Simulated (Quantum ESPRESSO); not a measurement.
# A series of single points on SnSe$_{2}$

System: SnSe$_{2}$ (P-3m1, 3 atoms in the cell).
Method: Kohn-Sham DFT of a periodic cell, r2SCAN, SG15 PBE 1.2, no spin polarisation (Quantum ESPRESSO 7.5).

The 7 runs differ only in the geometry, by an even scaling of the cell at fixed fractional positions. The structure derives from an entry of the Crystallography Open Database.

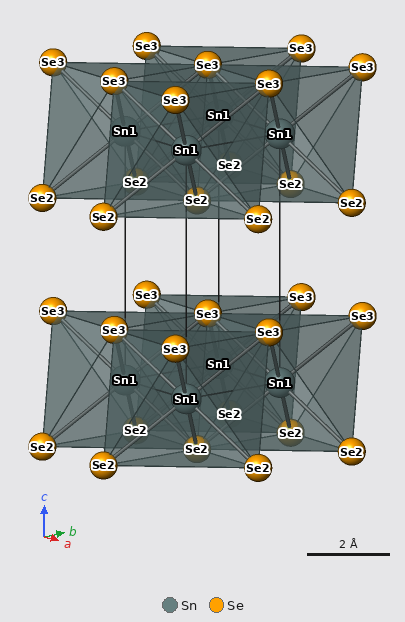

Figure 1. The structure of run 4 (polyhedral view of the cell of the calculation, seen slightly off an axis; polyhedra are completed across the faces of the cell; atoms are numbered from 1 in the order of the input). An atom can appear more than once, as a periodic image.

## Input of run 4
```
&CONTROL
  calculation = 'scf'
  prefix = 'pwscf'
  outdir = './tmp'
  pseudo_dir = './pseudo'
  tprnfor = .true.
  tstress = .true.
  disk_io = 'nowf'
/
&SYSTEM
  ibrav = 0
  nat = 3
  ntyp = 2
  ecutwfc = 70
  nbnd = 20
  input_dft = 'r2scan'
  occupations = 'smearing'
  smearing = 'fd'
  degauss = 0.00367493
  nosym = .true.
  nr1 = 48
  nr2 = 48
  nr3 = 72
/
&ELECTRONS
  conv_thr = 1d-08
  electron_maxstep = 120
  mixing_beta = 0.5
/
ATOMIC_SPECIES
Sn   118.7100 Sn_ONCV_PBE-1.2.upf
Se    78.9710 Se_ONCV_PBE-1.2.upf
CELL_PARAMETERS angstrom
   3.8110000000    0.0000000000    0.0000000000
  -1.9055000000    3.3004228138    0.0000000000
   0.0000000000    0.0000000000    6.1360000000
ATOMIC_POSITIONS crystal
Sn     0.0000000000    0.0000000000    0.0000000000
Se     0.6666666667    0.3333333333    0.7510000000
Se     0.3333333333    0.6666666667    0.2490000000
K_POINTS automatic
6 6 4 0 0 0
```

Command:
```bash
OMP_NUM_THREADS=1 mpirun -n 2 pw.x -nk 2 -in pw.in > pw.out
```

Run 2 differs from it as follows:
```diff
-   3.8110000000    0.0000000000    0.0000000000
-  -1.9055000000    3.3004228138    0.0000000000
-   0.0000000000    0.0000000000    6.1360000000
+   3.7594936861    0.0000000000    0.0000000000
+  -1.8797468431    3.2558170375    0.0000000000
+   0.0000000000    0.0000000000    6.0530709152
```

## Results, with one run withheld

| run | volume per atom (Å³) | free energy per atom, from the lowest run given (meV) | pressure (GPa) | gap on the mesh (eV) |
| --- | --- | --- | --- | --- |
| 1 | 24.182 | 76.57 | 9.49 | 0.93 |
| 2 | 24.697 | ? | ? | ? |
| 3 | 25.212 | 29.13 | 5.41 | 0.89 |
| 4 | 25.726 | 14.53 | 3.69 | 0.87 |
| 5 | 26.241 | 5.17 | 2.15 | 0.85 |
| 6 | 26.755 | 0.49 | 0.77 | 0.84 |
| 7 | 27.270 | 0.00 | −0.46 | 0.81 |

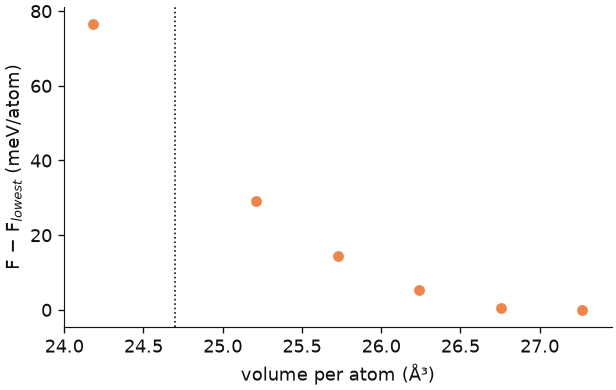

Figure 2. Free energy per atom of the runs given; the dotted line marks run 2.

What should run 2 give?

A cubic polynomial in V^(−2/3) (the Birch–Murnaghan form), fitted to the 6 runs given, misses them by at most 0.01 meV per atom. With x = V^(−2/3) − 0.11434 Å⁻², it reads F = 11.531 + 6926.8 x + 1.027e+06 x² + 3.3344e+06 x³ (meV per atom). At run 2 it gives 49.58 meV per atom, and the run itself gives 49.58. The slope of the fit gives a pressure −dF/dV of 7.34 GPa there, and the run prints 7.34 GPa. The fit has its minimum at 27.073 Å³ per atom, where V d²F/dV² gives 64.2 GPa. Cell shape and fractional positions are held, so this is the stiffness under even scaling; the relaxed bulk modulus wasn't computed and can be far lower in a crystal of layers, chains or molecules like this one. The gap on the mesh goes, without turning, from 0.93 eV in run 1 to 0.81 eV in run 7; run 2 has 0.91 eV. These are gaps of this functional on this mesh, which can miss the band edges; they aren't the measured gap.

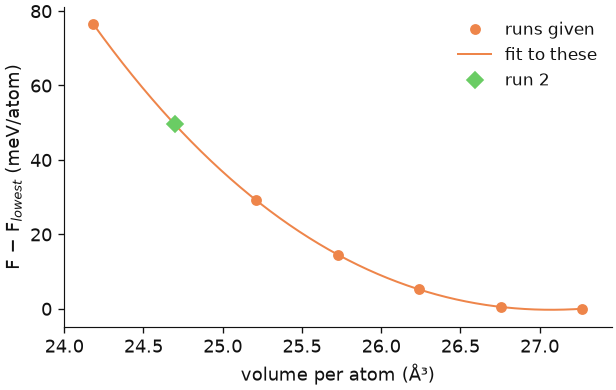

Figure 3. The fit and the withheld run.

## Some lines of the output (run 2)
```
[...]
     total energy              =    -157.63458690 Ry
     total energy              =    -157.78786617 Ry
     total energy              =    -157.78133408 Ry
     total energy              =    -157.81082324 Ry
     total energy              =    -157.81104997 Ry
     total energy              =    -157.81107867 Ry
     total energy              =    -157.81108503 Ry
     total energy              =    -157.81108532 Ry
     total energy              =    -157.81108533 Ry
     the Fermi energy is     8.1059 ev
!    total energy              =    -157.81108533 Ry
     The total energy is F=E-TS. E is the sum of the following terms:
     Computing stress (Cartesian axis) and pressure
          total   stress  (Ry/bohr**3)                   (kbar)     P=       73.36
```

Notes: Further notes kept with the run: potentials made for another functional. Points of doubt noted for this run: potentials made for another functional.

Time and hardware: 7 timed runs behind this (r2SCAN single point; inputs of 3 atoms) took 3.8 to 4.4 min of wall time each (median 4.3 min), on 2 MPI ranks of Intel Xeon Platinum 8488C (Sapphire Rapids). The hosts were shared with other jobs, which can slow a run.
